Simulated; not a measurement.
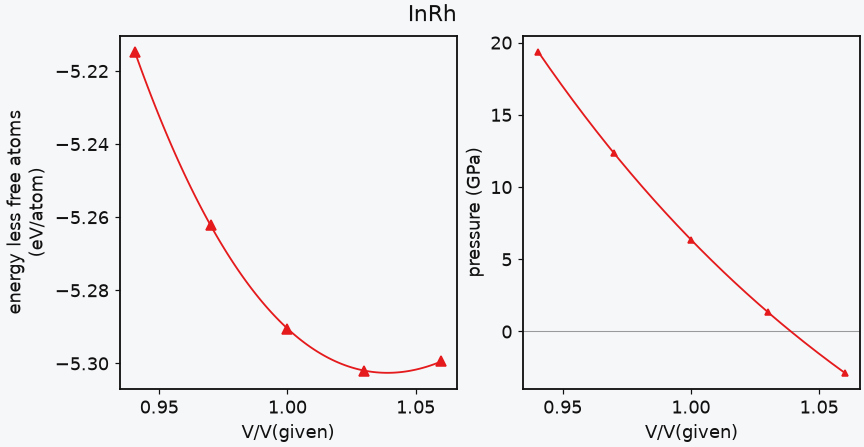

Energy less free atoms and pressure against V/V(given) for InRh, space group Pm-3m (No. 221).

V(given) is 16.32 Å³/atom.

A third-order Birch–Murnaghan fit gives V0 = 16.96 Å³/atom, B0 = 150 GPa and B′ = 5.2. The energy less free atoms is −5.2148 eV/atom at V/V(given) 0.941 and −5.2995 eV/atom at 1.060; the lowest computed point is at V/V(given) 1.030 (−5.3020 eV/atom), and no other minimum shows. The pressure falls from 19.3 GPa at V/V(given) 0.941 to −2.9 GPa at 1.060, and changes sign near 1.040.

How it was computed, with an electronic-structure code: periodic Kohn-Sham DFT of a crystal at fixed atoms, scaled to the stated factor times the given cell; pressure positive in compression, energy less spherical unpolarised free atoms. Level: PBE.

```tsv
setting	value
method	all-electron LAPW
relativity	scalar
k mesh	13×13×13
occupations	Fermi–Dirac
smearing width	0.03 eV
basis error target	0.25 (meV/atom)
nucleus	Gaussian
```

Cell as given: a = 3.196 Å, b = 3.196 Å, c = 3.196 Å, α = 90.00°, β = 90.00°, γ = 90.00°; 2 atoms.

Input of one of the runs behind the figure:
```
crystal:
  lattice:
    - [3.196, 0.0, 0.0]
    - [0.0, 3.196, 0.0]
    - [0.0, 0.0, 3.196]
  atoms:
    - { symbol: In, position: [0.5, 0.5, 0.5] }
    - { symbol: Rh, position: [0.0, 0.0, 0.0] }
kpoints:
  mp_grid: { grid: [13, 13, 13] }
  band_path:
    path:
      - [0.0, 0.0, 0.0]
      - [0.0, 0.5, 0.0]
      - [0.5, 0.5, 0.0]
      - [0.0, 0.0, 0.0]
      - [0.5, 0.5, 0.5]
      - [0.0, 0.5, 0.0]
      - [0.5, 0.5, 0.5]
      - [0.5, 0.5, 0.0]
    npoints: 8
scf:
  occupations: { method: fermi_dirac, width: 0.03 }
hamiltonian:
  xc: pbe
  pseudopotentials: { kind: all_electron, lapw: { basis_error: 0.00025 } }
output:
  forces: true
  stress: true
  eigenvalues: true
  populations: true
  dos: { projected: true, de: 0.2, e_range: [-14, 8] }
```

Time and hardware: 5 timed runs behind this (inputs of 2 atoms) took 52 to 67 s of wall time each (median 53 s), on one thread (processor not recorded). The program was a development build.
